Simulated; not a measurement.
## Geometry relaxation, with input and output: SnO₂ (part 2 of 3)

The same run, continued: SnO₂ (slab, 12 atoms in the cell); DFT PBEsol, scalar-relativistic, plane waves, PAW, no spin polarisation; cutoff 420 eV, 8×6×1 k-mesh, Gaussian smearing of 0.05 eV. The structure derives from a Materials Project entry. The input holds or restrains some coordinates. It belongs to a series of runs on one base structure; here: clean slab, lower half held.

Geometry of the input (Å; fractional positions):
```
3.2120  0.0000  0.0000
0.0000  4.7701  0.0000
0.0000  0.0000  26.0012
O  0.5000  0.1937  0.3269
Sn 0.0000  0.0000  0.3624
O  0.5000  0.8063  0.3980
O  0.0000  0.3063  0.4186
Sn 0.5000  0.5000  0.4541
O  0.0000  0.6937  0.4897
O  0.5000  0.1937  0.5103
Sn 0.0000  0.0000  0.5459
O  0.5000  0.8063  0.5814
O  0.0000  0.3063  0.6020
Sn 0.5000  0.5000  0.6376
O  0.0000  0.6937  0.6731
```

The program's output, continued:
```
SCF iter   1: F=—  HF=-28283.415804 eV  |F-HF|=—  |Δ(HF+E_count)|=         —  Δρ=1.40e-3  dr2=4.83e-3  ethr=3.53e-5  p=-0.031 e·Å  D=-1.42e-2 V/Å  ΔV_dip=0.37 eV  dr2_dipole=5.49e-5  V_vac-E_F(+/−)=7.29/6.92 eV  ⟨swp⟩=2.5  Hψ=2726  notcnv=0  defer=151
efield: sawtooth ramp at fractional position 0.9800 (handed on by an earlier solve), width 0.0400; the density the first Hamiltonian is built on has a dipole p = -0.031 e·Å; the dipole correction subtracts the counter field D = -1.42e-2 V/Å, which shifts the + side's vacuum level by +0.37 eV against the − side's; the planar-averaged density in the ramp window peaks in size at 4.2e-6 e/Å³
SCF iter   2: F=—  HF=-28283.414506 eV  |F-HF|=—  |Δ(HF+E_count)|=   1.30e-3  Δρ=7.02e-4  dr2=1.06e-3  ethr=4.64e-6  p=-0.027 e·Å  D=-1.25e-2 V/Å  ΔV_dip=0.32 eV  dr2_dipole=1.48e-5  V_vac-E_F(+/−)=7.25/6.93 eV  ⟨swp⟩=2.0  Hψ=1815  notcnv=0  defer=151
SCF iter   3: F=—  HF=-28283.414434 eV  |F-HF|=—  |Δ(HF+E_count)|=   7.15e-5  Δρ=5.35e-4  dr2=1.25e-3  ethr=1.02e-6  p=-0.031 e·Å  D=-1.43e-2 V/Å  ΔV_dip=0.37 eV  dr2_dipole=5.39e-5  V_vac-E_F(+/−)=7.29/6.92 eV  ⟨swp⟩=2.2  Hψ=1675  notcnv=0  defer=151
SCF iter   4: F=—  HF=-28283.414217 eV  |F-HF|=—  |Δ(HF+E_count)|=   2.17e-4  Δρ=1.03e-4  dr2=2.63e-5  ethr=1.02e-6  p=-0.029 e·Å  D=-1.32e-2 V/Å  ΔV_dip=0.34 eV  dr2_dipole=6.93e-7  V_vac-E_F(+/−)=7.27/6.93 eV  ⟨swp⟩=2.0  Hψ=1630  notcnv=0  defer=151
SCF iter   5: F=-28283.414214 eV  HF=-28283.414215 eV  |F-HF|=1.20e-6  |Δ(HF+E_count)|=   1.90e-6  Δρ=3.23e-5  dr2=2.63e-6  ethr=5.81e-9  p=-0.029 e·Å  D=-1.34e-2 V/Å  ΔV_dip=0.35 eV  dr2_dipole=1.29e-8  V_vac-E_F(+/−)=7.27/6.93 eV  ⟨swp⟩=24.9  Hψ=15425  notcnv=0
SCF 4 converged in 5 iterations: F = -28283.414214 eV  dr2 = 2.63e-6
relax step   4: F+E_penalty+E_count = -28283.41421399 eV  Δ(F+E_penalty+E_count) = -3.453e-3 eV  max|allowed force component| = 9.473e-2 eV/Å  Δτ_max = 0.0265 Å  (5 SCF iters, dr2 threshold 6.04e-6 eV, accepted)
SCF iter   1: F=—  HF=-28283.415580 eV  |F-HF|=—  |Δ(HF+E_count)|=         —  Δρ=1.01e-3  dr2=2.68e-3  ethr=2.33e-5  p=-0.029 e·Å  D=-1.34e-2 V/Å  ΔV_dip=0.35 eV  dr2_dipole=1.07e-4  V_vac-E_F(+/−)=7.27/6.93 eV  ⟨swp⟩=2.9  Hψ=2366  notcnv=0  defer=145
efield: sawtooth ramp at fractional position 0.9800 (handed on by an earlier solve), width 0.0400; the density the first Hamiltonian is built on has a dipole p = -0.029 e·Å; the dipole correction subtracts the counter field D = -1.34e-2 V/Å, which shifts the + side's vacuum level by +0.35 eV against the − side's; the planar-averaged density in the ramp window peaks in size at 4.2e-6 e/Å³
preconditioner: auto → Resta (q_TF=auto, 2.181 Å⁻¹)  ε∞=2.1  [insulator: Δε(μ)=1.380 eV  Ē_g=18.319 eV  σ=0.050 eV  W_gap=1.00  n_scr=62 (ndim 8)  ℏωp=19.0 eV  f_vac=0.592  D(μ)=0.00/eV (n_scr^D=0)  ε∞_Penn≈2.1  vacuum switching on, ρ_ref=2.4e-2 e/Å³]
SCF iter   2: F=—  HF=-28283.415055 eV  |F-HF|=—  |Δ(HF+E_count)|=   5.24e-4  Δρ=6.22e-4  dr2=1.02e-3  ethr=2.58e-6  p=-0.035 e·Å  D=-1.60e-2 V/Å  ΔV_dip=0.42 eV  dr2_dipole=3.41e-5  V_vac-E_F(+/−)=7.33/6.92 eV  ⟨swp⟩=2.0  Hψ=1875  notcnv=0  defer=142
SCF iter   3: F=—  HF=-28283.414955 eV  |F-HF|=—  |Δ(HF+E_count)|=   1.01e-4  Δρ=3.99e-4  dr2=5.64e-4  ethr=9.83e-7  p=-0.032 e·Å  D=-1.45e-2 V/Å  ΔV_dip=0.38 eV  dr2_dipole=2.41e-5  V_vac-E_F(+/−)=7.30/6.92 eV  ⟨swp⟩=2.2  Hψ=1660  notcnv=0  defer=142
SCF iter   4: F=—  HF=-28283.414897 eV  |F-HF|=—  |Δ(HF+E_count)|=   5.77e-5  Δρ=6.95e-5  dr2=1.14e-5  ethr=5.42e-7  p=-0.033 e·Å  D=-1.52e-2 V/Å  ΔV_dip=0.40 eV  dr2_dipole=7.46e-8  V_vac-E_F(+/−)=7.32/6.92 eV  ⟨swp⟩=2.0  Hψ=1614  notcnv=0  defer=142
SCF iter   5: F=—  HF=-28283.414897 eV  |F-HF|=—  |Δ(HF+E_count)|=   1.65e-7  Δρ=2.75e-5  dr2=2.55e-6  ethr=1.10e-8  p=-0.033 e·Å  D=-1.52e-2 V/Å  ΔV_dip=0.39 eV  dr2_dipole=1.53e-10  V_vac-E_F(+/−)=7.32/6.92 eV  ⟨swp⟩=2.0  Hψ=1994  notcnv=0  defer=142
SCF iter   6: F=-28283.414897 eV  HF=-28283.414897 eV  |F-HF|=9.32e-8  |Δ(HF+E_count)|=   2.38e-7  Δρ=9.96e-6  dr2=3.08e-7  ethr=9.40e-10  p=-0.033 e·Å  D=-1.52e-2 V/Å  ΔV_dip=0.39 eV  dr2_dipole=4.17e-9  V_vac-E_F(+/−)=7.32/6.92 eV  ⟨swp⟩=22.9  Hψ=13027  notcnv=0
SCF 5 converged in 6 iterations: F = -28283.414897 eV  dr2 = 3.08e-7
relax step   5: F+E_penalty+E_count = -28283.41489664 eV  Δ(F+E_penalty+E_count) = -6.827e-4 eV  max|allowed force component| = 4.122e-2 eV/Å  Δτ_max = 0.0180 Å  (6 SCF iters, dr2 threshold 9.77e-7 eV, accepted)
SCF iter   1: F=—  HF=-28283.415056 eV  |F-HF|=—  |Δ(HF+E_count)|=         —  Δρ=2.91e-4  dr2=1.99e-4  ethr=2.14e-6  p=-0.033 e·Å  D=-1.52e-2 V/Å  ΔV_dip=0.39 eV  dr2_dipole=4.68e-6  V_vac-E_F(+/−)=7.32/6.92 eV  ⟨swp⟩=2.0  Hψ=2308  notcnv=0  defer=96
efield: sawtooth ramp at fractional position 0.9800 (handed on by an earlier solve), width 0.0400; the density the first Hamiltonian is built on has a dipole p = -0.033 e·Å; the dipole correction subtracts the counter field D = -1.52e-2 V/Å, which shifts the + side's vacuum level by +0.39 eV against the − side's; the planar-averaged density in the ramp window peaks in size at 4.1e-6 e/Å³
preconditioner: auto → Resta (q_TF=auto, 2.181 Å⁻¹)  ε∞=2.1  [insulator: Δε(μ)=1.385 eV  Ē_g=18.319 eV  σ=0.050 eV  W_gap=1.00  n_scr=62 (ndim 8)  ℏωp=19.0 eV  f_vac=0.591  D(μ)=0.00/eV (n_scr^D=0)  ε∞_Penn≈2.1  vacuum switching on, ρ_ref=2.4e-2 e/Å³]
SCF iter   2: F=—  HF=-28283.415014 eV  |F-HF|=—  |Δ(HF+E_count)|=   4.20e-5  Δρ=1.72e-4  dr2=7.97e-5  ethr=1.91e-7  p=-0.032 e·Å  D=-1.46e-2 V/Å  ΔV_dip=0.38 eV  dr2_dipole=2.24e-6  V_vac-E_F(+/−)=7.30/6.92 eV  ⟨swp⟩=2.0  Hψ=1978  notcnv=0  defer=96
SCF iter   3: F=—  HF=-28283.415060 eV  |F-HF|=—  |Δ(HF+E_count)|=   4.58e-5  Δρ=1.12e-4  dr2=4.90e-5  ethr=7.66e-8  p=-0.033 e·Å  D=-1.50e-2 V/Å  ΔV_dip=0.39 eV  dr2_dipole=2.93e-6  V_vac-E_F(+/−)=7.31/6.92 eV  ⟨swp⟩=2.2  Hψ=1658  notcnv=0  defer=96
SCF iter   4: F=—  HF=-28283.415050 eV  |F-HF|=—  |Δ(HF+E_count)|=   9.36e-6  Δρ=1.92e-5  dr2=1.01e-6  ethr=4.71e-8  p=-0.032 e·Å  D=-1.47e-2 V/Å  ΔV_dip=0.38 eV  dr2_dipole=9.93e-10  V_vac-E_F(+/−)=7.30/6.92 eV  ⟨swp⟩=2.0  Hψ=1623  notcnv=0  defer=96
SCF iter   5: F=—  HF=-28283.415050 eV  |F-HF|=—  |Δ(HF+E_count)|=   7.43e-8  Δρ=7.41e-6  dr2=1.47e-7  ethr=9.73e-10  p=-0.032 e·Å  D=-1.47e-2 V/Å  ΔV_dip=0.38 eV  dr2_dipole=6.43e-11  V_vac-E_F(+/−)=7.30/6.92 eV  ⟨swp⟩=2.2  Hψ=1690  notcnv=0  defer=96
SCF iter   6: F=-28283.415050 eV  HF=-28283.415050 eV  |F-HF|=1.19e-8  |Δ(HF+E_count)|=   1.34e-8  Δρ=2.96e-6  dr2=2.75e-8  ethr=9.62e-11  p=-0.032 e·Å  D=-1.47e-2 V/Å  ΔV_dip=0.38 eV  dr2_dipole=8.53e-10  V_vac-E_F(+/−)=7.30/6.92 eV  ⟨swp⟩=18.6  Hψ=11451  notcnv=0
SCF 6 converged in 6 iterations: F = -28283.415050 eV  dr2 = 2.75e-8
relax step   6: F+E_penalty+E_count = -28283.41505015 eV  Δ(F+E_penalty+E_count) = -1.535e-4 eV  max|allowed force component| = 8.204e-3 eV/Å  Δτ_max = 0.0054 Å  (6 SCF iters, accepted)
```

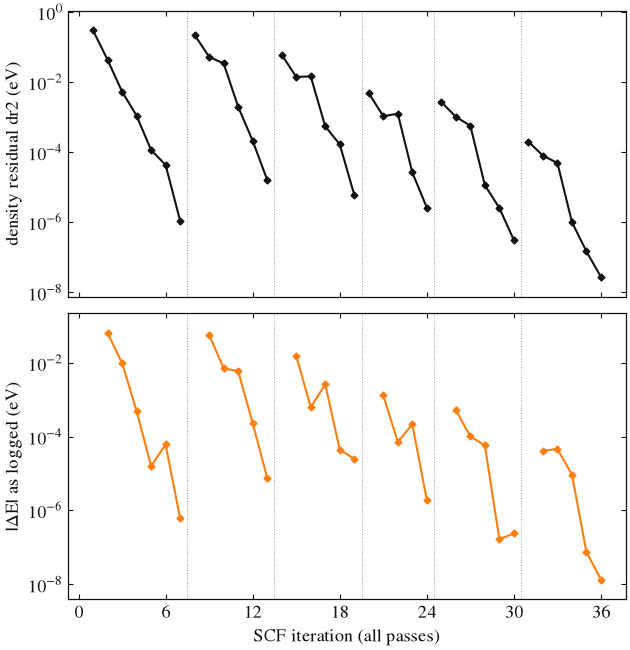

Fig. 1: Convergence of the self-consistent field: density residual dr2 and size of the energy change against the SCF iteration. The dotted lines part the SCF passes of the relaxation: geometry steps, rejected trials and re-solves on a re-selected basis. The 6 passes take 5 to 7 iterations each, 36 in all.

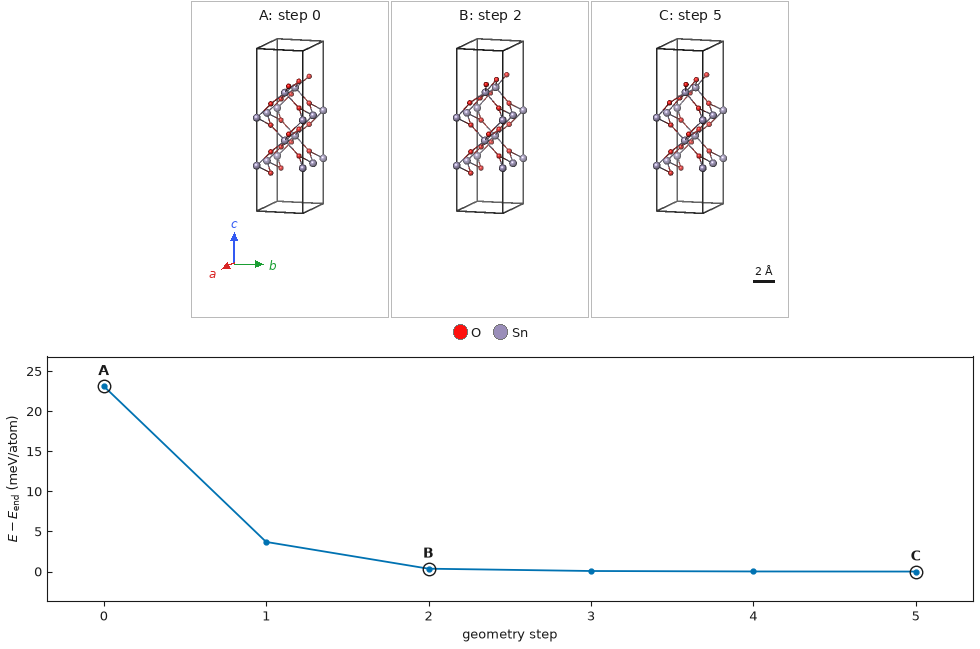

Fig. 2: Frames of the restrained relaxation (ball-and-stick view of the 2 × 1 repeat of the cell, with the vacuum cut short, seen slightly off an axis) above the curves, on which the letters mark them (the first geometry is step 0 here and step 1 in the log).

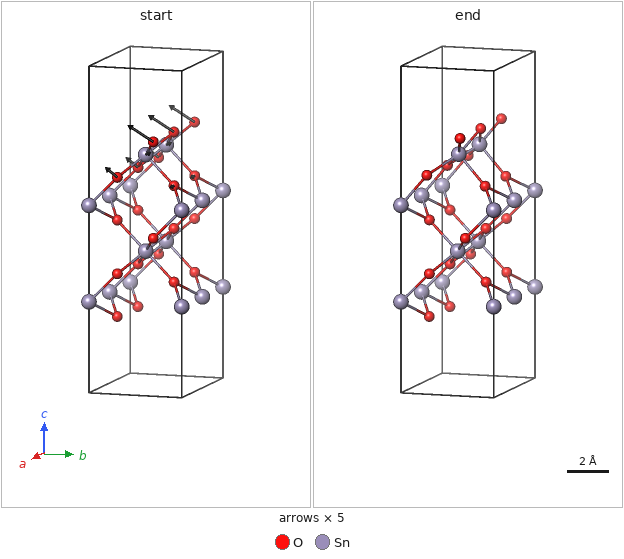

Fig. 3: Before (left) and after (right) the restrained relaxation, at one scale (ball-and-stick view of the 2 × 1 repeat of the cell, with the vacuum cut short, seen slightly off an axis). The black arrows give the displacements, magnified 5 times. After 5 geometry steps the energy has fallen by 23.1 meV per atom. Largest force component left free by the constraints: 2.3 eV/Å at the start, 0.0082 eV/Å at the end. The largest move is that of O12, 0.31 Å. By element the largest moves are O 0.31 Å, Sn 0.07 Å. The cell stays as it was. Distances before and after: O10–Sn11 2.070 → 2.134 Å, Sn11–O12 2.070 → 2.009 Å, O9–Sn11 2.066 → 2.032 Å, Sn8–O10 2.066 → 2.046 Å. Among the angles that change: O10–Sn11–O12 180.0° → 165.0°, O9–Sn11–O12 90.0° → 101.1°, Sn11–O12–Sn11 101.7° → 106.1°. (Atoms are counted from 1 in the order of the input.)

```
WARN: The output density's exchange-correlation potential varies sharply where the density is thin. Do not read a vacuum level from v_tot or v_xc, or from such a field of the output density. On a cell that repeats whose density bears no net charge and no dipole along the vacuum's axis use v_es (v_loc + v_h of the components); under efield.dipole_correction with no amplitude use v_es + v_field, which holds any external_charges[].barrier, or the levels of the report's work_function block, which leave it out; under a non-zero efield.amplitude the vacuum is tilted and has no level; on a cell that repeats and bears such a dipole with no correction it is tilted too, and efield.dipole_correction with no amplitude gives each side of its ramp a level where efield: is served; in a cell that repeats whose density bears a net charge (total_charge, or a fill off its count) it is curved and has none; of a slab under crystal.periodic whose density bears no net charge use v_es, which has a level on each side, short of where the two are joined; of another it falls or rises all the way out and has none; of a slab beside external_charges read slab_vacuum_level instead, which it has where they leave it neutral. The grid or the basis barely resolves most such structure, and the values can differ between equally converged runs; as a rule a tighter scf.convergence.dr2_threshold does not remove it. Where the density itself ripples (under the LDA too) a higher basis.ecutwfc lessens it. The files hold the spikes' plane waves up to the density's cutoff. Files: v_tot_of_output_density and the like, and their columns of v_z.tsv (output.write_potential); v_xc_of_output_density and the like, and their columns of v_comp_z.tsv (output.write_potential_components). Measured: with its Gaussian average of σ = 0.25 Å subtracted twice, the exchange-correlation potential is over 0.1 eV at 549 of the grid points where the equally averaged density (valence and model cores) is under 1e-3 e/Å³, and 0.404 eV at the most among them, at an averaged density of 6.3e-7 e/Å³. The input density's (outcome.potential() and, of a run that writes arrays, v_tot and v_xc) is over 0.1 eV, so measured, at 467 points of its own thin density, 0.333 eV at the most. See output.write_potential in the manual, Limitations
SCF converged after 6 iterations
Free energy (F): -28283.415050 eV
Harris-Foulkes:  -28283.415050 eV  (|F-HF|=1.19e-8)
Internal energy: -28283.415050 eV  (E = F + TS)
E sigma→0 (E₀):  -28283.415050 eV
Fermi energy:    -0.886059 eV
Dipole field:    D = -0.014706 V/Å  (p = -0.032376 e·Å, saw-weighted, corrected)
Work function:   Φ+ = 7.3051 eV   Φ− = 6.9227 eV
Levels:          The Fermi level and band energies are counted from a zero that moves with the ramp; work functions are not
--- Per-component energies (eV) ---
  E_band       = -1357.821281
  E_kinetic    = 2148.944022
  E_local      = -115852.455811  (includes V_loc(G=0)·N_el)
  E_nonlocal   = 276.294057
  E_hartree    = 57478.092030
  E_xc         = -2085.360554
  E_vxc        = -1120.030632  (∫ρ·V_xc dr)
  E_paw        = -17519.505979  (= ΣΔE_a)
  E_vpaw       = -1766.795376  (= ΣTr[D̂ρ^β])
  E_aug_tail   = 0.019520  (compensation charges beyond the density's cutoff)
  E_efield     = 0.000238  (sawtooth field / dipole correction)
  E_vefield    = 0.028172  (∫n·V_field dr)
  E_ewald      = 47269.135763
  E_core_change = 1.421662  (= ΣΔE_core)
  E_smearing   = -0.000000  (= −TS)
  E_closure    = -0.000000  (closes the sum)
  Σ components = -28283.415050   (vs F -28283.415050, Δ=0.00e0)
--- Forces (eV/Å), atoms counted from 1 ---
  atom   1  O      0.00000000    -1.35321005     0.21685960
  atom   2  Sn     0.00000000     2.29603509    -0.41959175
  atom   3  O      0.00000000    -0.72765499    -0.04279112
  atom   4  O      0.00000000     0.05732943     0.17872039
  atom   5  Sn     0.00000000    -0.35690668     0.09156675
  atom   6  O      0.00000000     0.08717084    -0.02747811
  atom   7  O      0.00000000    -0.00120800     0.00750572
  atom   8  Sn     0.00000000    -0.00025019     0.00129417
  atom   9  O      0.00000000    -0.00447826    -0.00820357
  atom  10  O      0.00000000    -0.00213315     0.00280368
  atom  11  Sn     0.00000000     0.00135212     0.00583156
  atom  12  O      0.00000000     0.00392872    -0.00656576
  max |Σ_I F_I| component: 4.84e-5 eV/Å
--- Band table (eV; the first three rows and the last of 20) ---
```

A run of the PBEsol relaxation behind this (12 atoms in its input) needed 5.7 min of wall time on 2 threads of Intel Xeon at 2.5 GHz (Skylake/Cascade Lake), with a peak memory of 0.84 GiB. The command was `dft run input.yaml --threads 2 --pin off --max-ram 5120MiB --backend cpu --events-out ev --progress --plain --runs-dir out`. The host was shared with other jobs. The program was a development build.
